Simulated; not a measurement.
## Run report: LaAg, geometry relaxation (part 1 of 2)

- system: LaAg (2 atoms in the cell)
- method: DFT, LDA, all-electron LAPW, scalar-relativistic, no spin polarisation

The structure derives from an entry of the Crystallography Open Database. Its volume is 1.08 times that of the source entry. It belongs to a series of runs on one base structure; here: cell and atoms relaxed from 1.08 times the given volume, LAPW in place of PAW files.

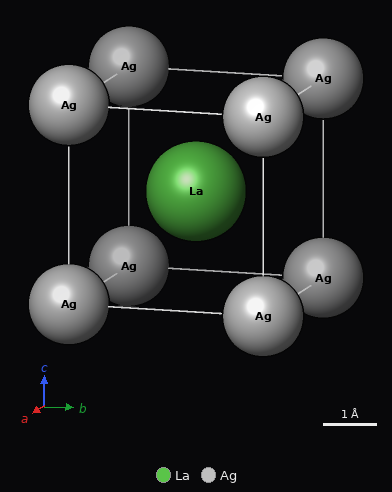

*The input geometry (spheres-only view of the cell of the calculation, seen slightly off an axis).*

### Results in brief

| quantity | value |
| --- | --- |
| outcome | converged |
| space group (tolerance 0.01 Å) | Pm-3m (221) |
| electrons in bands | 48 |
| free energy | −375458.9302 eV |
| Fermi energy | 16.536 eV |
| pressure | −0.02 GPa |
| final volume | 51.02 Å³ |
| largest force (length of the vector) at the end | under 0.001 eV/Å |
| final cell | a = 3.709 Å, b = 3.709 Å, c = 3.709 Å, α = 90.00°, β = 90.00°, γ = 90.00° |
| hardware | 1 thread of an x86-64 CPU, shared host |
| wall time | 44 s |
| peak memory | 0.36 GiB |

### Input file
```yaml
crystal:
  lattice:
    - [3.8577057357, 0.0, 0.0]
    - [0.0, 3.8577057357, 0.0]
    - [0.0, 0.0, 3.8577057357]
  atoms:
    - { symbol: La, position: [0.5, 0.5, 0.5] }
    - { symbol: Ag, position: [0.0, 0.0, 0.0] }
kpoints:
  mp_grid: { grid: [9, 9, 9] }
scf:
  occupations: { method: fermi_dirac, width: 0.05 }
hamiltonian:
  xc: lda
  pseudopotentials: { kind: all_electron, lapw: { basis_error: 0.001 } }
output:
  forces: true
  stress: true
relax:
  f_tol: 0.005
  max_steps: 80
  cell: {}
```

Command:
```bash
dft run input.yaml --threads 1 --pin off --max-ram 2048MiB --backend cpu --events-out ev --progress --plain --runs-dir out
```

### Log
```
The last accepted step is kept in [file] (removed where the run ends without a failure and the disk answers)
LAPW: plane waves up to 6.654 Å⁻¹, error target 1.0e-3 eV per atom; small_component_spin mean_spin; Ag in spheres of 1.679 Å, 19 of its electrons in bands, Dirac shells []; La in spheres of 1.561 Å, 29 of its electrons in bands, Dirac shells [] (how accurate: hamiltonian.pseudopotentials.lapw.basis_error, Limitations)
Engine: dft, x86_64-unknown-linux-gnu
Pseudopotentials: kind: all_electron
Pseudopotential: La, LAPW, valence charge 29, lapw/all_electron/scalar/gaussian/La, Koelling and Harmon's equation, gaussian nucleus
Pseudopotential: Ag, LAPW, valence charge 19, lapw/all_electron/scalar/gaussian/Ag, Koelling and Harmon's equation, gaussian nucleus
Functional definition: SPW92
  exchange = slater_x
  correlation = pw_c
Crystal: 2 atoms, lattice volume = 57.410 Å³
Basis set: ecut = 168.68692302210442 eV, 257 PW (Γ), exchange–correlation at level 2
Bands: 29, of which v1, the nominal top of the filled ones, is band 24 counted from 1 (23 counted from 0)
Symmetry: 48 space group operations
Space group: Pm-3m (ITA 221), of the structure as read, at distance tolerance 3.9e-5 Å
k-points: 35 of 729
Non-local potential: La, projectors of the file, none
Non-local potential: Ag, projectors of the file, none
Initial density: superposition of atomic densities (chi_scale 0.1, normalization cell, long waves kept (reshape's long-wave potential 0.00 eV rms))
Initial wavefunctions: plane waves of lowest kinetic energy (no species holds an atomic orbital)
Functional: x = slater, c = lda
iter 1 solved again at ethr=3.29e-4 eV; its pass at ethr=1.00e-1 eV (dr2=1.58e-1 eV) is discarded
SCF iter   1: F=—  HF=-375459.484706 eV  |F-HF|=—  |Δ(HF+E_count)|=         —  Δρ=1.40e-2  dr2=1.58e-1  ethr=3.29e-4  ⟨swp⟩=2.6  Hψ=6572  notcnv=0
preconditioner: auto → Kerker (q_TF=auto, 2.648 Å⁻¹)  [metal: Δε(μ)=0.081 eV  Ē_g=8.006 eV  σ=0.050 eV  W_gap=0.38  n_scr=18 (ndim 8)  ℏωp=21.9 eV  f_vac=0.000  D(μ)=1.57/eV (n_scr^D=6)]
SCF iter   2: F=—  HF=-375459.572110 eV  |F-HF|=—  |Δ(HF+E_count)|=   8.74e-2  Δρ=1.54e-2  dr2=3.75e-1  ethr=3.29e-4  ⟨swp⟩=3.0  Hψ=3681  notcnv=0
SCF iter   3: F=—  HF=-375458.827220 eV  |F-HF|=—  |Δ(HF+E_count)|=   7.45e-1  Δρ=7.74e-3  dr2=8.39e-2  ethr=3.29e-4  ⟨swp⟩=3.0  Hψ=3577  notcnv=0
SCF iter   4: F=—  HF=-375458.799178 eV  |F-HF|=—  |Δ(HF+E_count)|=         —  Δρ=3.19e-3  dr2=1.26e-2  ethr=1.75e-4  ⟨swp⟩=2.3  Hψ=3223  notcnv=0
the basis was enlarged: its passes take 53.2 KiB over the memory plan, 1 of 1 planned eigensolver slots
SCF iter   5: F=—  HF=-375458.799047 eV  |F-HF|=—  |Δ(HF+E_count)|=   1.32e-4  Δρ=1.60e-3  dr2=3.59e-3  ethr=2.62e-5  ⟨swp⟩=2.0  Hψ=3142  notcnv=0
iter 6 solved again at ethr=1.74e-7 eV; its pass at ethr=7.48e-6 eV (dr2=8.33e-5 eV) is discarded
SCF iter   6: F=—  HF=-375458.797844 eV  |F-HF|=—  |Δ(HF+E_count)|=   1.20e-3  Δρ=3.57e-4  dr2=8.29e-5  ethr=1.74e-7  ⟨swp⟩=2.1  Hψ=5324  notcnv=0
SCF iter   7: F=—  HF=-375458.797365 eV  |F-HF|=—  |Δ(HF+E_count)|=   4.79e-4  Δρ=4.82e-4  dr2=3.97e-4  ethr=1.73e-7  ⟨swp⟩=3.2  Hψ=3427  notcnv=0
SCF iter   8: F=—  HF=-375458.797115 eV  |F-HF|=—  |Δ(HF+E_count)|=   2.50e-4  Δρ=1.74e-4  dr2=4.51e-5  ethr=1.73e-7  ⟨swp⟩=3.0  Hψ=3342  notcnv=0
SCF iter   9: F=—  HF=-375458.797094 eV  |F-HF|=—  |Δ(HF+E_count)|=   2.07e-5  Δρ=2.62e-5  dr2=5.48e-7  ethr=9.40e-8  ⟨swp⟩=3.0  Hψ=3208  notcnv=0
SCF iter  10: F=—  HF=-375458.797094 eV  |F-HF|=—  |Δ(HF+E_count)|=   3.93e-7  Δρ=1.25e-5  dr2=2.25e-7  ethr=1.14e-9  ⟨swp⟩=3.0  Hψ=3388  notcnv=0
SCF iter  11: F=-375458.797094 eV  HF=-375458.797094 eV  |F-HF|=9.26e-8  |Δ(HF+E_count)|=   1.16e-7  Δρ=5.29e-6  dr2=3.93e-8  ethr=4.69e-10  ⟨swp⟩=2.1  Hψ=3141  notcnv=0
SCF 1 converged in 11 iterations: F = -375458.797094 eV  dr2 = 3.93e-8
relax step   1: F+E_penalty+E_count = -375458.79709385 eV  Δ(F+E_penalty+E_count) = +0.000e0 eV  max|allowed force component| = 2.104e-30 eV/Å  Δτ_max = 0.0000 Å  P = -6.003 GPa  Ω = 57.410 Å³  (11 SCF iters, accepted)
Crystal: 2 atoms, lattice volume = 49.563 Å³
Basis set: ecut = 186.0530261757838 eV, 257 PW (Γ), exchange–correlation at level 2
Initial density: handed on by an earlier stage of this run
Initial wavefunctions: those handed on with the density
iter 1 solved again at ethr=9.35e-5 eV; its pass at ethr=1.00e-1 eV (dr2=4.49e-2 eV) is discarded
SCF iter   1: F=—  HF=-375458.947532 eV  |F-HF|=—  |Δ(HF+E_count)|=         —  Δρ=5.95e-3  dr2=4.56e-2  ethr=9.35e-5  ⟨swp⟩=3.4  Hψ=5290  notcnv=0
preconditioner: auto → Kerker (q_TF=auto, 2.714 Å⁻¹)  [metal: Δε(μ)=0.045 eV  Ē_g=8.998 eV  σ=0.050 eV  W_gap=0.22  n_scr=18 (ndim 8)  ℏωp=23.6 eV  f_vac=0.000  D(μ)=1.57/eV (n_scr^D=6)]
iter 2 solved again at ethr=5.35e-6 eV; its pass at ethr=9.35e-5 eV (dr2=2.57e-3 eV) is discarded
SCF iter   2: F=—  HF=-375458.930246 eV  |F-HF|=—  |Δ(HF+E_count)|=   1.73e-2  Δρ=1.38e-3  dr2=2.55e-3  ethr=5.35e-6  ⟨swp⟩=2.0  Hψ=5377  notcnv=0
SCF iter   3: F=—  HF=-375458.924418 eV  |F-HF|=—  |Δ(HF+E_count)|=   5.83e-3  Δρ=2.53e-3  dr2=9.17e-3  ethr=5.31e-6  ⟨swp⟩=3.0  Hψ=3349  notcnv=0
SCF iter   4: F=—  HF=-375458.922027 eV  |F-HF|=—  |Δ(HF+E_count)|=   2.39e-3  Δρ=1.30e-3  dr2=2.55e-3  ethr=5.31e-6  ⟨swp⟩=3.0  Hψ=3172  notcnv=0
SCF iter   5: F=—  HF=-375458.921460 eV  |F-HF|=—  |Δ(HF+E_count)|=   5.67e-4  Δρ=1.99e-4  dr2=3.81e-5  ethr=5.30e-6  ⟨swp⟩=2.7  Hψ=3144  notcnv=0
SCF iter   6: F=—  HF=-375458.921451 eV  |F-HF|=—  |Δ(HF+E_count)|=   8.62e-6  Δρ=9.34e-5  dr2=5.69e-6  ethr=7.94e-8  ⟨swp⟩=2.1  Hψ=3139  notcnv=0
SCF iter   7: F=—  HF=-375458.921450 eV  |F-HF|=—  |Δ(HF+E_count)|=   1.73e-6  Δρ=5.65e-5  dr2=2.00e-6  ethr=1.19e-8  ⟨swp⟩=2.0  Hψ=3134  notcnv=0
SCF iter   8: F=—  HF=-375458.921449 eV  |F-HF|=—  |Δ(HF+E_count)|=   1.48e-7  Δρ=1.01e-5  dr2=8.48e-8  ethr=4.16e-9  ⟨swp⟩=2.0  Hψ=3134  notcnv=0
SCF iter   9: F=-375458.921449 eV  HF=-375458.921449 eV  |F-HF|=4.42e-9  |Δ(HF+E_count)|=   3.13e-8  Δρ=2.42e-6  dr2=3.28e-9  ethr=1.77e-10  ⟨swp⟩=2.7  Hψ=3167  notcnv=0
SCF 2 converged in 9 iterations: F = -375458.921449 eV  dr2 = 3.28e-9
relax step   2: F+E_penalty+E_count = -375458.92144939 eV  Δ(F+E_penalty+E_count) = -1.244e-1 eV  max|allowed force component| = 3.665e-30 eV/Å  Δτ_max = 0.0000 Å  P = +1.993 GPa  Ω = 49.563 Å³  (9 SCF iters, accepted)
Crystal: 2 atoms, lattice volume = 51.311 Å³
Basis set: ecut = 181.80319083242318 eV, 257 PW (Γ), exchange–correlation at level 2
iter 1 solved again at ethr=4.54e-6 eV; its pass at ethr=1.00e-1 eV (dr2=2.18e-3 eV) is discarded
SCF iter   1: F=—  HF=-375458.931193 eV  |F-HF|=—  |Δ(HF+E_count)|=         —  Δρ=1.32e-3  dr2=2.39e-3  ethr=4.54e-6  ⟨swp⟩=3.7  Hψ=5333  notcnv=0
preconditioner: auto → Kerker (q_TF=auto, 2.698 Å⁻¹)  [metal: Δε(μ)=0.078 eV  Ē_g=9.129 eV  σ=0.050 eV  W_gap=0.37  n_scr=18 (ndim 8)  ℏωp=23.2 eV  f_vac=0.000  D(μ)=1.51/eV (n_scr^D=6)]
SCF iter   2: F=—  HF=-375458.930245 eV  |F-HF|=—  |Δ(HF+E_count)|=   9.48e-4  Δρ=3.95e-4  dr2=2.30e-4  ethr=4.54e-6  ⟨swp⟩=2.7  Hψ=3170  notcnv=0
SCF iter   3: F=—  HF=-375458.930028 eV  |F-HF|=—  |Δ(HF+E_count)|=   2.17e-4  Δρ=6.06e-4  dr2=5.52e-4  ethr=4.79e-7  ⟨swp⟩=3.0  Hψ=3261  notcnv=0
SCF iter   4: F=—  HF=-375458.929890 eV  |F-HF|=—  |Δ(HF+E_count)|=   1.38e-4  Δρ=3.36e-4  dr2=1.79e-4  ethr=4.79e-7  ⟨swp⟩=2.2  Hψ=3143  notcnv=0
iter 5 solved again at ethr=1.48e-8 eV; its pass at ethr=3.73e-7 eV (dr2=7.11e-6 eV) is discarded
SCF iter   5: F=—  HF=-375458.929848 eV  |F-HF|=—  |Δ(HF+E_count)|=   4.24e-5  Δρ=6.89e-5  dr2=7.06e-6  ethr=1.48e-8  ⟨swp⟩=2.0  Hψ=5247  notcnv=0
SCF iter   6: F=—  HF=-375458.929846 eV  |F-HF|=—  |Δ(HF+E_count)|=   1.50e-6  Δρ=2.57e-5  dr2=6.23e-7  ethr=1.47e-8  ⟨swp⟩=2.0  Hψ=3137  notcnv=0
SCF iter   7: F=—  HF=-375458.929846 eV  |F-HF|=—  |Δ(HF+E_count)|=   1.16e-7  Δρ=1.39e-5  dr2=1.26e-7  ethr=1.30e-9  ⟨swp⟩=2.0  Hψ=3138  notcnv=0
SCF iter   8: F=-375458.929846 eV  HF=-375458.929846 eV  |F-HF|=1.28e-9  |Δ(HF+E_count)|=   7.68e-9  Δρ=2.33e-6  dr2=3.36e-9  ethr=2.62e-10  ⟨swp⟩=2.0  Hψ=3137  notcnv=0
SCF 3 converged in 8 iterations: F = -375458.929846 eV  dr2 = 3.36e-9
relax step   3: F+E_penalty+E_count = -375458.92984593 eV  Δ(F+E_penalty+E_count) = -8.397e-3 eV  max|allowed force component| = 8.875e-31 eV/Å  Δτ_max = 0.0000 Å  P = -0.383 GPa  Ω = 51.311 Å³  (8 SCF iters, accepted)
Crystal: 2 atoms, lattice volume = 51.020 Å³
Basis set: ecut = 182.49172616466802 eV, 257 PW (Γ), exchange–correlation at level 2
iter 1 solved again at ethr=1.08e-7 eV; its pass at ethr=1.00e-1 eV (dr2=5.17e-5 eV) is discarded
SCF iter   1: F=—  HF=-375458.930247 eV  |F-HF|=—  |Δ(HF+E_count)|=         —  Δρ=2.19e-4  dr2=6.48e-5  ethr=1.08e-7  ⟨swp⟩=5.0  Hψ=5432  notcnv=0
preconditioner: auto → Kerker (q_TF=auto, 2.701 Å⁻¹)  [metal: Δε(μ)=0.054 eV  Ē_g=9.094 eV  σ=0.050 eV  W_gap=0.26  n_scr=18 (ndim 8)  ℏωp=23.2 eV  f_vac=0.000  D(μ)=1.53/eV (n_scr^D=6)]
SCF iter   2: F=—  HF=-375458.930222 eV  |F-HF|=—  |Δ(HF+E_count)|=   2.54e-5  Δρ=6.17e-5  dr2=5.53e-6  ethr=1.08e-7  ⟨swp⟩=3.0  Hψ=3198  notcnv=0
SCF iter   3: F=—  HF=-375458.930215 eV  |F-HF|=—  |Δ(HF+E_count)|=   6.42e-6  Δρ=9.87e-5  dr2=1.45e-5  ethr=1.15e-8  ⟨swp⟩=3.0  Hψ=3299  notcnv=0
SCF iter   4: F=—  HF=-375458.930212 eV  |F-HF|=—  |Δ(HF+E_count)|=   3.69e-6  Δρ=5.33e-5  dr2=4.48e-6  ethr=1.15e-8  ⟨swp⟩=2.4  Hψ=3152  notcnv=0
iter 5 solved again at ethr=3.12e-10 eV; its pass at ethr=9.33e-9 eV (dr2=1.50e-7 eV) is discarded
SCF iter   5: F=—  HF=-375458.930211 eV  |F-HF|=—  |Δ(HF+E_count)|=   1.06e-6  Δρ=1.02e-5  dr2=1.49e-7  ethr=3.12e-10  ⟨swp⟩=2.0  Hψ=5249  notcnv=0
SCF iter   6: F=-375458.930211 eV  HF=-375458.930211 eV  |F-HF|=1.10e-8  |Δ(HF+E_count)|=   1.93e-8  Δρ=3.89e-6  dr2=1.37e-8  ethr=3.10e-10  ⟨swp⟩=2.0  Hψ=3137  notcnv=0
SCF 4 converged in 6 iterations: F = -375458.930211 eV  dr2 = 1.37e-8
```
